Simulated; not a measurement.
System: NbRu, space group P4/mmm (No. 123).

The given structure:
```
CELL_PARAMETERS angstrom
3.00726 0.00000 0.00000
0.00000 3.00726 0.00000
0.00000 0.00000 3.36255
ATOMIC_POSITIONS crystal
Nb 0.00000 0.00000 0.00000
Ru 0.50000 0.50000 0.50000
```

One of the inputs:
```
crystal:
  lattice:
    - [3.007257525, 0.0, 0.0]
    - [0.0, 3.007257525, 0.0]
    - [0.0, 0.0, 3.362553485]
  atoms:
    - { symbol: Nb, position: [0.0, 0.0, 0.0] }
    - { symbol: Ru, position: [0.5, 0.5, 0.5] }
basis:
  ecutwfc: 420
kpoints:
  mp_grid: { grid: [14, 14, 12] }
hamiltonian:
  xc: lda
scf:
  occupations: { method: fermi_dirac, width: 0.15 }
output:
  eigenvalues: true
phonons:
  method: dfpt
  eigenvectors: true
```

Run as:
```bash
dft run input.yaml --threads 1 --pin off --max-ram 3072MiB --backend cpu --events-out ev --progress --plain --runs-dir out
```

Method: mode Grüneisen parameters, minus d ln(frequency) over d ln(volume), from cells at 0.98 and 1.02 times the rest volume with shape and atoms relaxed, modes matched by rank; plane waves with PAW datasets, Γ-centred k mesh. Level: LDA, no spin polarisation.

- wave cutoff: 420 eV
- k mesh: 14×14×12
- occupations: Fermi–Dirac
- smearing width: 0.15 eV
- phonon method: linear response
- q mesh: 1×1×1

Describe the result: the mode Grüneisen parameters against frequency.

They run from 3.27 to 4.15; none is negative, so every mode shown stiffens under compression.

```
     at  frequency (cm⁻¹)     γ
(0 0 0)             146.1  4.15
(0 0 0)             159.2  3.27
(0 0 0)             159.2  3.27
```

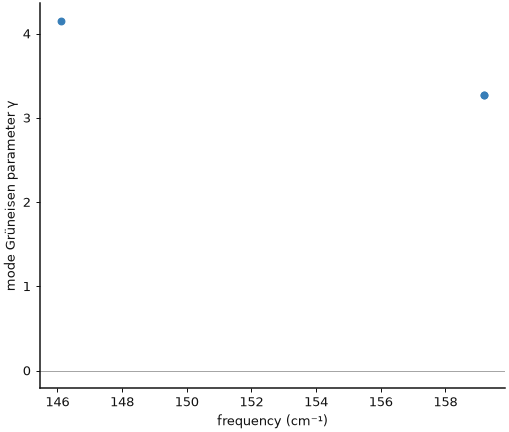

Caveats: metal sensitive to the k mesh.

Wall times: LDA fixed-volume relaxation (2 runs, 2 atoms), 24 to 36 s each; LDA cell relaxation (2 atoms), 36 s; LDA phonon run (3 runs), 96 s to 1.9 min each. They ran on one thread of Arm Neoverse V1 or Arm Neoverse V2. Each time covers all that its run computed. The hosts were shared, and the program was a development build.
